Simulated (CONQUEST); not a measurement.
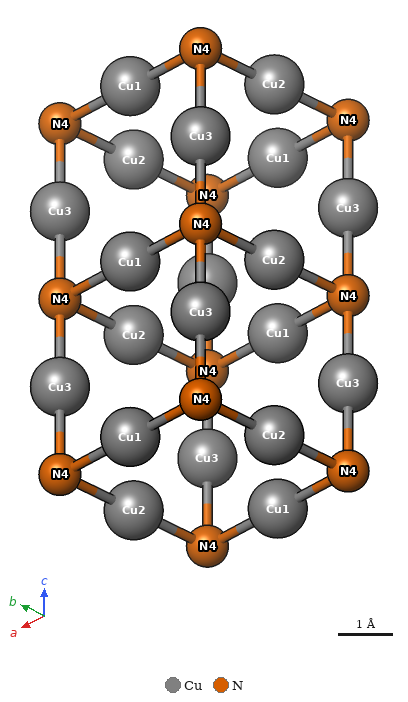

Fig. 1: The structure (ball-and-stick view of the cell of the calculation, repeated 1 × 1 × 2, seen at an oblique angle; atoms are numbered from 1 in the order of the input). An atom can appear more than once, as a periodic image.

Single-point calculation of Cu3N

The run: single-point calculation of Cu3N (4 atoms in the cell). Method and program: Kohn-Sham DFT of a periodic cell, PBEsol, PseudoDojo NC PBEsol, no spin polarisation (CONQUEST 1.3).

The structure derives from an entry of the Crystallography Open Database.

## Input
```
IO.Title Cu3N
IO.Coordinates coords.dat
IO.FractionalAtomicCoords T
IO.Iprint 2
IO.Iprint_init 1
General.NumberOfSpecies 2
General.PseudopotentialType hamann
AtomMove.TypeOfRun static
AtomMove.FullStress T
Grid.GridCutoff 150
DM.SolutionMethod diagon
Diag.MPMesh T
Diag.GammaCentred T
Diag.MPMeshX 7
Diag.MPMeshY 7
Diag.MPMeshZ 7
Diag.kT 0.00183747
minE.SCTolerance 1e-6
SC.MaxIters 100
IO.AtomChargeOutput T
IO.DumpChargeDensity T
IO.DumpESPot T
%block ChemicalSpeciesLabel
1 63.550 Cu
2 14.010 N
%endblock
```

Launch command:
```bash
OMP_NUM_THREADS=1 Conquest
```

## Log
```
Simulation cell dimensions:     7.1942 a0 x     7.1942 a0 x     7.1942 a0

      Atomic coordinates (a0)
         Atom         X         Y         Z  Species
            1    3.5971    0.0000    0.0000        1
            2    0.0000    3.5971    0.0000        1
            3    0.0000    0.0000    3.5971        1
            4    0.0000    0.0000    0.0000        2

         Monkhorst-Pack mesh:   7 x   7 x   7 gamma-centred
        This calculation includes non-local pseudopotentials,
         with a maximum core radius of      7.03180871

    Job title: Cu3N
    Job to be run: static calculation

    Ground state search:
      Support functions represented with PAO basis
      1:1 PAO to SF mapping
      Non-spin-polarised electrons
      Solving for the K matrix using diagonalisation
      Using Fermi-Dirac smearing

    Integration grid size:     40 x   40 x   40

    Integration grid spacing:  0.180 a0 x 0.180 a0 x 0.180 a0

    Number of species:  2
    --------------------------------------------------------
    |   #  mass (au)  Charge (e)  SF Rad (a0)  NSF  Label  |
    --------------------------------------------------------
    |   1     63.550      19.000        7.374   19  Cu     |
    |   2     14.010       5.000        5.755   13  N      |
    --------------------------------------------------------
          SCF tolerance:                 0.00000100
          SCF iterations:               100

    LibXC version:  6. 2. 2
    Using the GGA functional Perdew, Burke & Ernzerhof SOL
    Using the GGA functional Perdew, Burke & Ernzerhof SOL

           radial cut-off to be used is taken to be max PAO cut-off radius for this species:    7.031809

           greatest ang. mom. for making density from PAOs:  2

           radial cut-off to be used is taken to be max PAO cut-off radius for this species:    5.483972

           greatest ang. mom. for making density from PAOs:  2
    Minimum blocs/proc is     1000. Maximum blocs/proc is     1000
    set_atom_dens: In set_atomic_density, electrons :      62.000000000000
 matrix_size & matrix_size_padH =           70          70

    Screened ion int: energy:    -499.443380032188 Ha

    new_SC_potl: Starting.  Tolerance:  0.10000E-05

    PulayMixSC: Starting Pulay mixing, A_up =  0.500 A_dn =  0.500
    PulayMixSC: Spin non-polarised calculation.
          Harris-Foulkes Energy            :      -578.799423687245735 Ha
          GroundState Energy (E-(1/2)TS)   :      -578.799444070783238 Ha
          Free Energy (E-TS)               :      -578.799464454320855 Ha
          DFT Total Energy                 :      -578.120552410404684 Ha
          Total number of electrons        :        62.000000000000369
    PulayMixSC: Pulay iteration     1 residual:              0.72150E-02
          Harris-Foulkes Energy            :      -578.746850103092470 Ha
          (TS=0 as O(N) or entropic contribution is negligible)
          DFT Total Energy                 :      -578.375074601033702 Ha
          Total number of electrons        :        62.000015529814426
    PulayMixSC: Pulay iteration     2 residual:              0.51871E-02
          Harris-Foulkes Energy            :      -578.627094068831866 Ha
          (TS=0 as O(N) or entropic contribution is negligible)
          DFT Total Energy                 :      -578.619133523093069 Ha
          Total number of electrons        :        62.000013702865154
    PulayMixSC: Pulay iteration     3 residual:              0.85572E-03
          Harris-Foulkes Energy            :      -578.624855766647102 Ha
          (TS=0 as O(N) or entropic contribution is negligible)
          DFT Total Energy                 :      -578.622707437050849 Ha
          Total number of electrons        :        62.000014614147084
    PulayMixSC: Pulay iteration     4 residual:              0.49982E-03
          Harris-Foulkes Energy            :      -578.624608867520124 Ha
          GroundState Energy (E-(1/2)TS)   :      -578.624608957444366 Ha
          Free Energy (E-TS)               :      -578.624609047368608 Ha
          DFT Total Energy                 :      -578.623132480155618 Ha
          Total number of electrons        :        62.000015902000285
    PulayMixSC: Pulay iteration     5 residual:              0.33849E-03
          Harris-Foulkes Energy            :      -578.624143806338225 Ha
          (TS=0 as O(N) or entropic contribution is negligible)
          DFT Total Energy                 :      -578.624140534496064 Ha
          Total number of electrons        :        62.000016688771161
    PulayMixSC: Pulay iteration     6 residual:              0.19003E-04
          Harris-Foulkes Energy            :      -578.624143027245850 Ha
          (TS=0 as O(N) or entropic contribution is negligible)
          DFT Total Energy                 :      -578.624141582667107 Ha
          Total number of electrons        :        62.000016682074907
    PulayMixSC: Pulay iteration     7 residual:              0.10830E-04
          Harris-Foulkes Energy            :      -578.624142559842880 Ha
          (TS=0 as O(N) or entropic contribution is negligible)
          DFT Total Energy                 :      -578.624142558421568 Ha
          Total number of electrons        :        62.000016706124519
    PulayMixSC: Pulay iteration     8 residual:              0.40198E-06
    PulayMixSC: Reached SCF tolerance of  0.40198E-06 after      8 iterations
      | Number of electrons      =        62.000017
      |* band energy as 2Tr[K.H] =       -87.261888163732436 Ha
      |  screened ion-ion energy =      -499.443380032187690 Ha
      |  Ha correction           =         5.113458513754209 Ha
      |  XC correction           =         2.967660222353098 Ha
      |* Harris-Foulkes energy   =      -578.624142559842880 Ha
      |* DFT total energy        =      -578.624142558421568 Ha
      |  estimated accuracy      =        -0.000000001421313 Ha

    force: Forces on atoms (Ha/a0)
    force:  Atom   X              Y              Z
    force:     1  -0.0000000000   0.0000000000   0.0000000000
    force:     2   0.0000000000  -0.0000000000   0.0000000000
    force:     3   0.0000000000   0.0000000000  -0.0000000000
    force:     4  -0.0000000000  -0.0000000000  -0.0000000000

    force: Maximum force :        0.00000000(Ha/a0) on atom         1 in z direction
    force: Force Residual:        0.00000000 Ha/a0
    force: Total stress:          1.47628887     0.00000000     0.00000000 GPa
                             0.00000000     1.47628887    -0.00000000
                            -0.00000000    -0.00000000     1.47628887
    force: Average pressure:     -1.47628887 GPa

    force: Finished force
    get_E_and_F: Change in energy during last step of electronic optimisation:  0.46740E-06

    BIBLIOGRAPHY: Please consider citing the following references in the conquest.bib file

    CONQUEST:         Bowler2002pt, Miyazaki2004, Nakata2020
    Basis:            Bowler2019
    DM:               Bowler:2006xr
    Pseudopotentials: Hamann2013, Bowler2019
    XC references from LibXC:
```

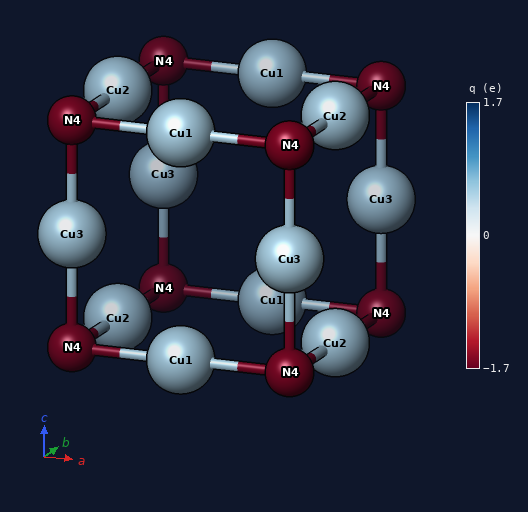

Fig. 2: Mulliken charges, as the colour of each atom (ball-and-stick view of the cell of the calculation, seen slightly off an axis; atoms are numbered from 1 in the order of the input). By element: Cu +0.53 and N −1.60 e.

## Results in brief

```csv
quantity,value
outcome,converged
space group (tolerance 0.01 Å),Pm-3m (221)
electrons treated,62
free energy,−15745.1650 eV
gap on the k-point mesh,1.06 eV
pressure,−1.48 GPa
largest force (length of the vector),under 0.001 eV/Å
hardware,"1 thread of Intel Xeon @ 2.50GHz (Skylake/Cascade Lake), 189 GiB of memory available, shared host"
wall time,4.2 min
peak memory,0.74 GiB
```
